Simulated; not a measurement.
System: IrO2.

Input

```
crystal:
  lattice:
    - [4.5296719225, 0.0, 0.0]
    - [0.0, 4.5296719225, 0.0]
    - [0.0, 0.0, 3.1787654013]
  atoms:
    - { symbol: Ir, position: [0.0, 0.0, 0.0], spin: 1.0, spin_axis: [0.0, 0.0, 1.0] }
    - { symbol: Ir, position: [0.5, 0.5, 0.5], spin: 1.0, spin_axis: [0.0, 0.0, 1.0] }
    - { symbol: O, position: [0.3082739756, 0.3082739756, 0.0] }
    - { symbol: O, position: [0.1917260244, 0.8082739756, 0.5] }
    - { symbol: O, position: [0.6917260244, 0.6917260244, 0.0] }
    - { symbol: O, position: [0.8082739756, 0.1917260244, 0.5] }
basis:
  ecutwfc: 420
  ecutrho_ratio: 4
kpoints:
  mp_grid: { grid: [6, 6, 10] }
hamiltonian:
  xc: pbe
scf:
  occupations: { method: gaussian, width: 0.05 }
output:
  forces: true
  stress: true
  eigenvalues: true
  populations: true
  dos: { projected: true, de: 0.02 }
  write_density: true
  write_potential: true
  elf: true
  volumetric_format: npy
magnetization:
  noncollinear: true
  spin_orbit: true
```

Launched as:

```sh
dft run input.yaml --threads 4 --pin off --max-ram 7168MiB --backend cpu --events-out ev --progress --plain --runs-dir out
```

Below, planes, directions and counts refer to the conventional cell (a = 4.53 Å, b = 4.53 Å, c = 3.18 Å, α = 90.00°, β = 90.00°, γ = 90.00°).

Space group P4₂/mnm; started from the IrO2 prototype; the program warned that a starting moment wasn't kept.

Computed with DFT PBE, spin-orbit coupling, plane waves, PAW.

Q: What will maps of the valence pseudo-density and electron localisation function show?

A: Ir–O (1.97 Å): the density is about 0.93 e/Å³ at the midpoint; the ELF peaks at about 0.85 in the valence shell of O, 0.6 Å from its nucleus, and is about 0.20 at the midpoint: no shared electron pair shows on this line.

Q: Metal or insulator at this level of theory?

A: It has no gap at the Fermi level in this calculation; for some compounds with open d or f shells that is a failure of the functional, or of the magnetic order tried, and not a property.

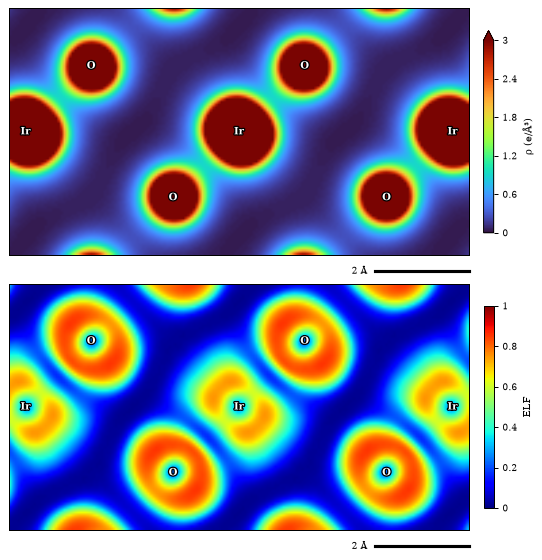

Computed valence pseudo-density and electron localisation function on the (001) plane of the conventional cell, in this order. 

The density is the valence pseudo-density of a PAW calculation; it isn't the true density close to the nuclei.

The PBE single point with spin-orbit coupling behind this (6 atoms in its input) took 36 s on 4 threads of Arm Neoverse V2, with a peak memory of 0.92 GiB. The host was shared, and the program was a development build.
